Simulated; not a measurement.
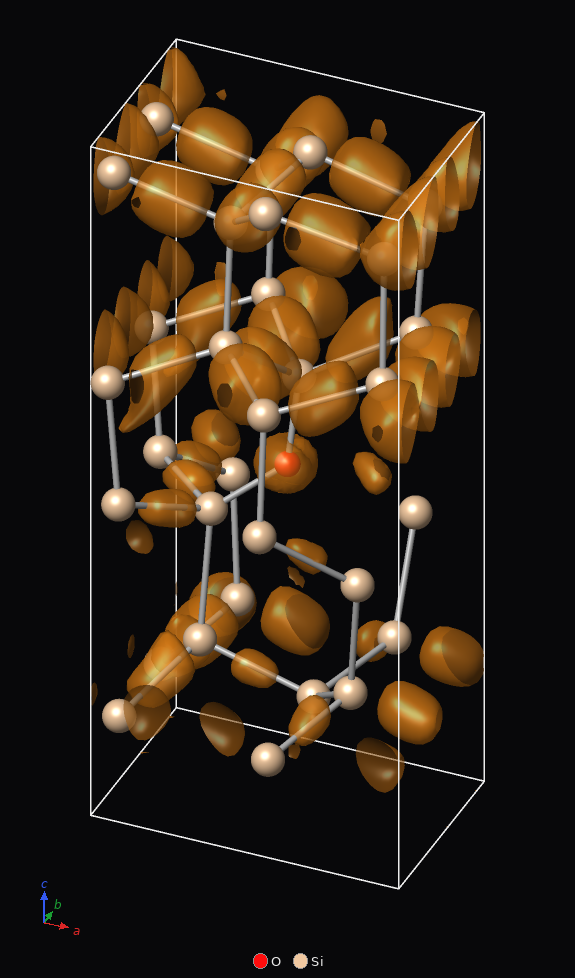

The picture shows: O on a silicon site in Si (32-site supercell, relaxed). Density of the Kohn–Sham states between −0.90 and −0.29 eV from the Fermi level (set midway between the highest filled and lowest empty level), scaled to one electron: orange surface at 0.005 1/Å³, in the supercell (defect at the centre) seen slightly off an axis.

Host space group P6_3/mmc; k mesh 3×3×1, Gaussian smearing of 0.05 eV; spin-polarised. The O atom has relaxed 0.6 Å away from where it was put; distances are from its end position. Periodic copies of the defect are only 7.6 Å apart, so its states may overlap. The defect started at one place with small seeded moments; other sites and spin states weren't tried.

Method: DFT PBE, scalar-relativistic, plane waves, PAW.

Core electrons are frozen (PAW), so the fields are smoothed inside the atomic spheres.

### Describe this state.

The summed density of these states is spread over much of the cell: under 10 % lies on the three atoms within 2.0 Å of the site, out of 32.
Shares are sums over atomic cells sized by the Bader volumes.
Projected on a minimal set of atomic orbitals, a measure other than the cells, its character is Si 3p (over 95 %).
The window holds 2 spin-orbitals, filled.
The perfect supercell's gap on this k mesh is 0.6 eV (semilocal functionals narrow gaps, and a coarse mesh can miss the band edges).

Run times: 22 s (state densities), 2.4 s (perfect supercell) and 2.5 min (neutral defect), on 4 threads of Arm Neoverse V2, with other jobs on the host.
